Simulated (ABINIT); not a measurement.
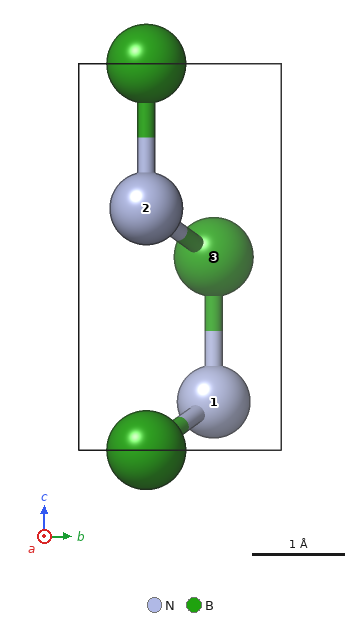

*The starting structure (ball-and-stick view of the cell of the calculation, along the a axis; atoms are numbered from 1 in the order of the input). An atom can appear more than once, as a periodic image.*

Near neighbours in the periodic cell (some may lie outside the picture): N has 4 B at 1.57 to 1.58 Å; B has 4 N at 1.57 to 1.58 Å.

## Geometry relaxation of BN (part 1 of 3)

The run: geometry relaxation of BN (P6₃mc, 4 atoms in the cell). Method and program: Kohn-Sham DFT of a periodic cell, PBE, JTH PAW PBE v2.0, no spin polarisation (ABINIT 10.8.3).

The structure derives from a Materials Project entry.

**Input**
```
# Pseudopotentials
pp_dirpath "./"
pseudos "N.GGA_PBE-JTH.xml, B.GGA_PBE-JTH.xml"

# Structure
acell 2.5539396017 2.5539396017 4.226855 Angstrom
rprim
     1.0000000000     0.0000000000     0.0000000000
    -0.5000000000     0.8660254038     0.0000000000
     0.0000000000     0.0000000000     1.0000000000
ntypat 2
znucl 7 5
natom 4
typat 1 1 2 2
xcart
    -0.0000000002     1.4745177166     0.5295234870
     1.2769698010     0.7372588582     2.6429509870
    -0.0000000002     1.4745177166     2.1122608880
     1.2769698010     0.7372588582     4.2256883880 Angstrom
chkprim 0
chksymtnons 0
tolsym 1.0e-6

# Plane-wave basis
ecut 26.0
pawecutdg 48.0
pawxcdev 0
pawovlp -1

# k points
kptopt 1
ngkpt 12 12 6
nshiftk 1
shiftk 0.0 0.0 0.0

# Exchange and correlation
ixc 11

# Bands and occupations
nband 12
occopt 3
tsmear 0.05 eV

# SCF cycle
nstep 100
tolvrs 1.0e-9

# Output
iomode 3
prtwf 0
prtden 0
prteig 0
prtebands 0
enunit 2

# Relaxation
ionmov 2
ntime 60
tolmxf 0.0001
optcell 2
dilatmx 1.08
ecutsm 0.5
strtarget 3*-6.797862e-04 3*0.0
```

Command:
```bash
abinit run.abi > log 2>&1
```

**The program's output**
```
.Version 10.8.3 of ABINIT
 Symmetries : space group P6_3 m c (#186); Bravais hP (primitive hexag.)
================================================================================
 Values of the parameters that define the memory need of the present run
     intxc =       0    ionmov =       2      iscf =      17    lmnmax =       8
     lnmax =       4     mgfft =      40  mpssoang =       2    mqgrid =    3001
     natom =       4  nloc_mem =       2    nspden =       1   nspinor =       1
    nsppol =       1      nsym =      12    n1xccc =       1    ntypat =       2
    occopt =       3   xclevel =       2
       mpw =        1308          nfft =       23040          nkpt =          76
 PAW method is used; the additional fine FFT grid is defined by:
   mgfftf=        54    nfftf =     69984
================================================================================
================================================================================

--------------------------------------------------------------------------------
------------- Echo of variables that govern the present computation ------------
--------------------------------------------------------------------------------
 -outvars: echo values of preprocessed input variables --------
            acell      4.8262463893E+00  4.8262463893E+00  7.9875983239E+00 Bohr
              amu      1.40067400E+01  1.08110000E+01
          chkprim           0
      chksymtnons           0
          dilatmx      1.08000000E+00
             ecut      2.60000000E+01 Hartree
           ecutsm      5.00000000E-01 Hartree
           enunit           2
           ionmov           2
                       outvar_i_n : Printing only first  50 k-points.
              ixc          11
                       outvar_i_n : Printing only first  50 k-points.
         kptrlatt       12    0    0      0   12    0      0    0    6
          kptrlen      4.79255899E+01
            natom           4
            nband          12
            ngfft          24      24      40
          ngfftdg          36      36      54
             nkpt          76
            nstep         100
             nsym          12
            ntime          60
           ntypat           2
                       prtocc : prtvol=0, do not print more k-points.
           occopt           3
          optcell           2
        pawecutdg      4.80000000E+01 Hartree
          pawovlp     -1.0000000000E+00
         pawxcdev           0
           prtden           0
        prtebands           0
           prteig           0
            prtwf           0
            rprim      1.0000000000E+00  0.0000000000E+00  0.0000000000E+00
                      -5.0000000000E-01  8.6602540380E-01  0.0000000000E+00
                       0.0000000000E+00  0.0000000000E+00  1.0000000000E+00
          spgroup         186
        strtarget     -6.79786200E-04 -6.79786200E-04 -6.79786200E-04
                       0.00000000E+00  0.00000000E+00  0.00000000E+00
           tolmxf      1.00000000E-04
           tolsym      1.00000000E-06
           tolvrs      1.00000000E-09
           tsmear      1.83746611E-03 Hartree
            typat      1  1  2  2
           useylm           1
                       outvars : Printing only first  50 k-points.
           xangst     -2.4999871910E-11  1.4745177165E+00  5.2952348700E-01
                       1.2769698008E+00  7.3725885826E-01  2.6429509870E+00
                      -2.4999871910E-11  1.4745177165E+00  2.1122608880E+00
                       1.2769698008E+00  7.3725885826E-01  4.2256883880E+00
            xcart     -4.7242911093E-11  2.7864346521E+00  1.0006543677E+00
                       2.4131231946E+00  1.3932173260E+00  4.9944535296E+00
                      -4.7242911093E-11  2.7864346521E+00  3.9915945848E+00
                       2.4131231946E+00  1.3932173260E+00  7.9853937467E+00
             xred      3.3333333332E-01  6.6666666666E-01  1.2527600000E-01
                       6.6666666665E-01  3.3333333332E-01  6.2527600000E-01
                       3.3333333332E-01  6.6666666666E-01  4.9972400000E-01
                       6.6666666665E-01  3.3333333332E-01  9.9972400000E-01
            znucl        7.00000    5.00000

================================================================================

 chkinp: Checking input parameters for consistency.

================================================================================
== DATASET  1 ==================================================================

--- !DatasetInfo
iteration_state: {dtset: 1, }
dimensions: {natom: 4, nkpt: 76, mband: 12, nsppol: 1, nspinor: 1, nspden: 1, mpw: 1308, }
cutoff_energies: {ecut:  26.0, pawecutdg:  48.0, }
electrons: {nelect:   1.60000000E+01, charge:   0.00000000E+00, occopt:   3.00000000E+00, tsmear:   1.83746611E-03, }
meta: {optdriver: 0, ionmov: 2, optcell: 2, iscf: 17, paral_kgb: 0, }
...

 Exchange-correlation functional for the present dataset will be:
  GGA: Perdew-Burke-Ernzerhof functional - ixc=11
  J.P.Perdew, K.Burke, M.Ernzerhof, PRL 77, 3865 (1996)

 Real(R)+Recip(G) space primitive vectors, cartesian coordinates (Bohr,Bohr^-1):
 R(1)=  4.8262464  0.0000000  0.0000000  G(1)=  0.2072004  0.1196272  0.0000000
 R(2)= -2.4131232  4.1796520  0.0000000  G(2)=  0.0000000  0.2392544  0.0000000
 R(3)=  0.0000000  0.0000000  7.9875983  G(3)=  0.0000000  0.0000000  0.1251941
 Unit cell volume ucvol=  1.6112608E+02 bohr^3
 Angles (23,13,12)=  9.00000000E+01  9.00000000E+01  1.20000000E+02 degrees

 Coarse grid specifications (used for wave-functions):

 getcut: wavevector=  0.0000  0.0000  0.0000  ngfft=  24  24  40
         ecut(hartree)=     30.326   => boxcut(ratio)=   2.00598

 Fine grid specifications (used for densities):

 getcut: wavevector=  0.0000  0.0000  0.0000  ngfft=  36  36  54
         ecut(hartree)=     55.987   => boxcut(ratio)=   2.00710

--- Pseudopotential description ------------------------------------------------
- pspini: atom type   1  psp file is ./N.GGA_PBE-JTH.xml
 Pseudopotential format is: paw10
 basis_size (lnmax)=  4 (lmn_size=  8), orbitals=   0   0   1   1
 Spheres core radius: rc_sph= 1.20497474
 Shapefunction is SIN type: shapef(r)=[sin(pi*r/rshp)/(pi*r/rshp)]**2
 Radius for shape functions =  1.00243812
 Compensation charge density is not taken into account in XC energy/potential

- pspini: atom type   2  psp file is ./B.GGA_PBE-JTH.xml
 Pseudopotential format is: paw10
 basis_size (lnmax)=  4 (lmn_size=  8), orbitals=   0   0   1   1
 Spheres core radius: rc_sph= 1.70616958
 Shapefunction is SIN type: shapef(r)=[sin(pi*r/rshp)/(pi*r/rshp)]**2
 Radius for shape functions =  1.40269776
 Compensation charge density is not taken into account in XC energy/potential

   2.33230444E+02                                ecore*ucvol(ha*bohr**3)
--------------------------------------------------------------------------------

================================================================================

=== [ionmov= 2] Broyden-Fletcher-Goldfarb-Shanno method (forces)
================================================================================

--- Iteration: ( 1/60) Internal Cycle: (1/1)
--------------------------------------------------------------------------------

---SELF-CONSISTENT-FIELD CONVERGENCE--------------------------------------------

--- !BeginCycle
iteration_state: {dtset: 1, itime: 1, icycle: 1, }
solver: {iscf: 17, nstep: 100, nline: 4, wfoptalg: 10, }
tolerances: {tolvrs: 1.00E-09, }
...

     iter   Etot(hartree)      deltaE(h)  residm     nres2
 ETOT  1  -25.983800695766    -2.598E+01 1.551E-01 4.160E+01
 ETOT  2  -25.960025882998     2.377E-02 2.550E-02 6.906E+00
 ETOT  3  -25.954850547184     5.175E-03 3.287E-03 6.855E-01
 ETOT  4  -25.954638372605     2.122E-04 3.163E-03 1.056E-02
 ETOT  5  -25.954692562811    -5.419E-05 2.162E-03 1.700E-03
 ETOT  6  -25.954694700380    -2.138E-06 2.367E-03 2.389E-05
 ETOT  7  -25.954694811952    -1.116E-07 2.033E-03 5.220E-07
 ETOT  8  -25.954694815538    -3.586E-09 1.395E-03 3.747E-08
 ETOT  9  -25.954694815724    -1.864E-10 6.759E-04 5.909E-10

 At SCF step    9       nres2   =  5.91E-10 < tolvrs=  1.00E-09 =>converged.

 Cartesian components of stress tensor (hartree/bohr^3)
  sigma(1 1)= -9.41326455E-06  sigma(3 2)=  0.00000000E+00
  sigma(2 2)= -9.41326487E-06  sigma(3 1)=  0.00000000E+00
  sigma(3 3)=  1.48656240E-05  sigma(2 1)=  0.00000000E+00

--- !ResultsGS
iteration_state: {dtset: 1, itime: 1, icycle: 1, }
comment   : Summary of ground state results
lattice_vectors:
- [  4.8262464,   0.0000000,   0.0000000, ]
- [ -2.4131232,   4.1796520,   0.0000000, ]
- [  0.0000000,   0.0000000,   7.9875983, ]
lattice_lengths: [   4.82625,    4.82625,    7.98760, ]
lattice_angles: [ 90.000,  90.000, 120.000, ] # degrees, (23, 13, 12)
lattice_volume:   1.6112608E+02
convergence: {deltae: -1.864E-10, res2:  5.909E-10, residm:  6.759E-04, diffor: null, }
etotal    :  -2.59546948E+01
entropy   :   0.00000000E+00
fermie    :   3.72692486E-01
cartesian_stress_tensor: # hartree/bohr^3
- [ -9.41326455E-06,   0.00000000E+00,   0.00000000E+00, ]
- [  0.00000000E+00,  -9.41326487E-06,   0.00000000E+00, ]
- [  0.00000000E+00,   0.00000000E+00,   1.48656240E-05, ]
pressure_GPa:   3.8845E-02
xred      :
- [  3.3333E-01,   6.6667E-01,   1.2528E-01,  N]
- [  6.6667E-01,   3.3333E-01,   6.2528E-01,  N]
- [  3.3333E-01,   6.6667E-01,   4.9972E-01,  B]
- [  6.6667E-01,   3.3333E-01,   9.9972E-01,  B]
cartesian_forces: # hartree/bohr
- [ -3.90541946E-28,   1.61056784E-28,  -2.61637002E-04, ]
- [  5.57917066E-29,  -9.66340704E-29,  -2.61637002E-04, ]
- [  2.78958533E-28,   3.22113568E-29,   2.61637002E-04, ]
- [  5.57917066E-29,  -9.66340704E-29,   2.61637002E-04, ]
force_length_stats: {min:   2.61637002E-04, max:   2.61637002E-04, mean:   2.61637002E-04, }
...

 Integrated electronic density in atomic spheres:
 ------------------------------------------------
 Atom  Sphere_radius  Integrated_density
    1        1.20497          2.68803900
    2        1.20497          2.68803900
    3        1.70617          2.07213929
    4        1.70617          2.07213929

---OUTPUT-----------------------------------------------------------------------

 Cartesian coordinates (xcart) [bohr]
 -4.72429110932756E-11  2.78643465206049E+00  1.00065436766569E+00
  2.41312319461426E+00  1.39321732600990E+00  4.99445352962766E+00
 -4.72429110932756E-11  2.78643465206049E+00  3.99159458478677E+00
  2.41312319461426E+00  1.39321732600990E+00  7.98539374674874E+00
 Reduced coordinates (xred)
  3.33333333318678E-01  6.66666666656934E-01  1.25276000004732E-01
  6.66666666652011E-01  3.33333333323600E-01  6.25276000004732E-01
  3.33333333318678E-01  6.66666666656934E-01  4.99723999995269E-01
  6.66666666652011E-01  3.33333333323600E-01  9.99723999995268E-01
 Cartesian forces (fcart) [Ha/bohr]; max,rms= 2.61637E-04 1.51056E-04 (free atoms)
 -3.90541945885292E-28  1.61056783987616E-28 -2.61637002198656E-04
  5.57917065550417E-29 -9.66340703925694E-29 -2.61637002198656E-04
  2.78958532775209E-28  3.22113567975231E-29  2.61637002198656E-04
  5.57917065550417E-29 -9.66340703925694E-29  2.61637002198656E-04
 Gradient of E wrt nuclear positions in reduced coordinates (gred)
  1.88485165620807E-27 -1.61558713389263E-27  2.08985128023847E-03
 -2.69264522315439E-28  5.38529044630877E-28  2.08985128023847E-03
 -1.34632261157719E-27  5.38529044630877E-28 -2.08985128023847E-03
 -2.69264522315439E-28  5.38529044630877E-28 -2.08985128023847E-03
 Scale of Primitive Cell (acell) [bohr]
  4.82624638932301E+00  4.82624638932301E+00  7.98759832392394E+00
 Real space primitive translations (rprimd) [bohr]
  4.82624638932301E+00  0.00000000000000E+00  0.00000000000000E+00
 -2.41312319466150E+00  4.17965197815175E+00  0.00000000000000E+00
  0.00000000000000E+00  0.00000000000000E+00  7.98759832392394E+00
 Unitary Cell Volume (ucvol) [Bohr^3]=  1.61126075160271E+02
 Angles (23,13,12)= [degrees]
  9.00000000000000E+01  9.00000000000000E+01  1.19999999999554E+02
 Lengths [Bohr]
  4.82624638932301E+00  4.82624638938805E+00  7.98759832392394E+00
 Stress tensor in cartesian coordinates (strten) [Ha/bohr^3]
 -9.41326455244570E-06  0.00000000000000E+00  0.00000000000000E+00
  0.00000000000000E+00 -9.41326487495682E-06  0.00000000000000E+00
  0.00000000000000E+00  0.00000000000000E+00  1.48656240266665E-05
 Total energy (etotal) [Ha]= -2.59546948157243E+01

--- Iteration: ( 2/60) Internal Cycle: (1/1)
--------------------------------------------------------------------------------

---SELF-CONSISTENT-FIELD CONVERGENCE--------------------------------------------

--- !BeginCycle
iteration_state: {dtset: 1, itime: 2, icycle: 1, }
solver: {iscf: 17, nstep: 100, nline: 4, wfoptalg: 10, }
tolerances: {tolvrs: 1.00E-09, }
...
```

Run time: the PBE cell relaxation behind this (4 atoms in its input) took 1.8 min of wall time on one thread of Arm Neoverse V2. The host was shared, so the time is rough.
